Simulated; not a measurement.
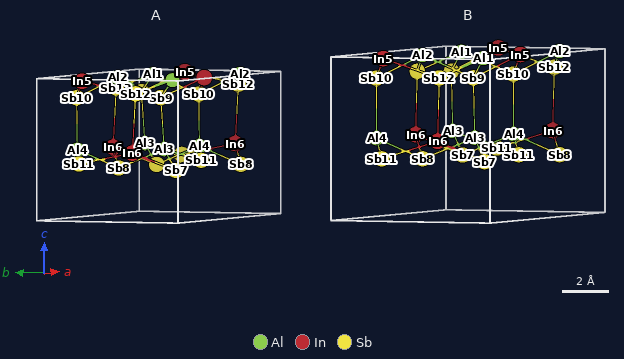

Two geometries of crystalline Al₂InSb₃ (a generated structure, set up in Cmc2_1) (coarse preliminary run), drawn at one scale. One is the start of a relaxation, the other its converged end. The picture is a ball-and-stick view of the conventional cell (2 times the calculation's cell), seen from a free direction. Lengths and directions refer to the drawn axes.

Theory: DFT PBEsol, scalar-relativistic, plane waves, PAW. Settings: plane-wave cutoff 420 eV; k-point mesh 4 × 4 × 4; occupations gaussian; smearing width 0.1 eV; no spin polarisation; cell and atoms relaxed; force threshold 0.05 eV/Å; at most 60 steps.

> Which one is relaxed?

Structure B is the relaxed one. Case: N → Sb on all its sites, cell and atoms relaxed. The largest moves relative to the cell, 0.22 Å, are those of Sb11 and Sb12. Sb12 goes along [0 1 −1]. Largest moves by element: Sb 0.22 Å, In 0.08 Å, Al 0.04 Å. Cell: a 11.836 → 13.248 Å (+11.9 %), b 6.806 → 7.654 Å (+12.5 %), c 6.317 → 7.271 Å (+15.1 %). Volume +44.9 %. Among the contacts that change: Al1–Sb7 2.310 → 2.673 Å, Al1–Sb10 2.298 → 2.661 Å, In5–Sb10 2.615 → 2.817 Å, In5–Sb12 2.624 → 2.815 Å. Bond angles that change, for instance: Al3–Sb11–Al4 124.1° → 114.6°, In5–Sb11–In6 98.1° → 105.3°, Al2–Sb8–In6 103.9° → 108.5°. The space group stays Cmc2_1 (No. 36). The energy falls by 11.822 eV per cell of the calculation in 6 accepted moves (8 points after the start). Largest force component: 1.9 eV/Å at the start, 0.0063 eV/Å at the end. Pressure: 42.56 GPa at the start and 0.10 GPa at the end. At 2 points the geometry stayed and the basis and grid were re-selected for the new cell (energy shift of 0.163 eV per cell of the calculation at most each time). The run took 4 min on 2 threads of Arm Neoverse V1 (shared host), peak memory 0.89 GiB.
